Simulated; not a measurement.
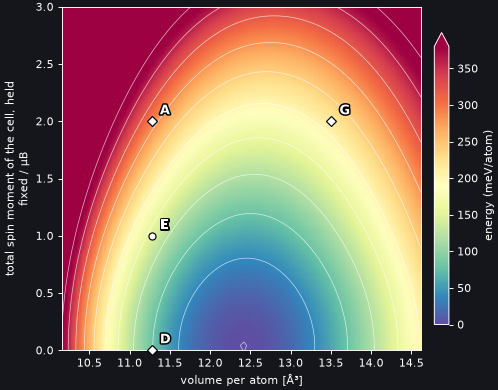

TaNi3 (I4/mmm, No. 139; 4 atoms in the cell). The energy is mapped over volume and a fixed ferromagnetic moment. First axis: volume per atom. Second axis: total spin moment of the cell, held fixed. Nothing is relaxed (shape and fractional coordinates fixed). The grid has 5 × 7 points. Points are written as (first, second). Energies: meV/atom, counted from the lowest grid point. The moment is held fixed and parallel; antiferromagnetic orders weren't tried. The calculation used DFT PBE, scalar-relativistic, plane waves, PAW. Settings: cutoff 520 eV, k-mesh 16×16×16, gaussian smearing 0.15 eV.

Drawn: a smooth colour map with a few white contour lines, one colour for all values above the top of the scale, lettered points. Between grid points the surface is interpolated.

> Is E the lowest point of the computed grid?

No. E lies 150 meV/atom above the lowest grid point, which is at (12.39 Å³, 0.0 μB).

> Rank the lettered points by energy, lowest first.

D (82 meV/atom), E (150 meV/atom), G (216 meV/atom), A (294 meV/atom).

Timing: the run behind this (4 atoms in its input) took 28 min of wall time on 4 threads of Arm Neoverse V1. The command was `dft run input.yaml --threads 4 --pin off --max-ram 8192MiB --backend cpu --events-out ev --progress --plain --runs-dir out`. The host was shared, so the time is rough. The program was a development build.
